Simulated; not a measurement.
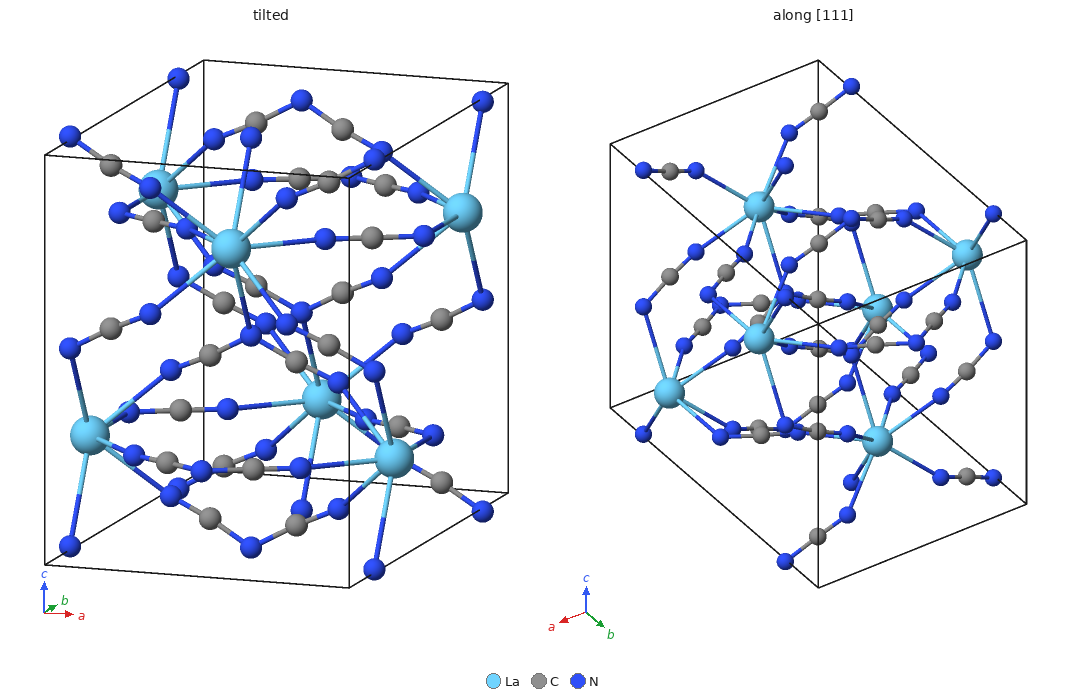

View slightly off an axis and along [111], drawn as a ball-and-stick model. The conventional unit cell is outlined; an atom on or near a face, edge or corner is repeated at each equivalent position. Cell: a = 7.974 Å, b = 11.693 Å, c = 10.352 Å, α = 90.00°, β = 90.00°, γ = 90.00°.

State composition, symmetry and coordination.

- It has the composition LaC6N9.
- The space group is Cmcm (No. 63); the lattice is base-centred orthorhombic.
- Counting shared atoms by their share gives 4 La, 24 C, 36 N, or 64 atoms.
- La is coordinated by nine N at about 2.6 to 2.9 Å. C bonds to two N in a nearly linear arrangement at about 1.2 to 1.3 Å.
- Within bonding distance, the neighbour counts come to N 2 to 3 (mean 2.3).
- The bonds build a three-dimensional framework.

The model was built from a structure listed in the Materials Project. Earlier steps of the study may have refined or changed the cell and positions. The program was used for an electronic-structure calculation on it.

The run behind this (32 atoms in its input) took 3.6 min on one thread of Arm Neoverse V1, with a peak memory of 2.1 GiB. The command was `dft run input.yaml --threads 1 --pin off --max-ram 3072MiB --backend cpu --events-out ev --progress --plain --runs-dir out`. The host was shared, so the time is rough. The program was a development build.
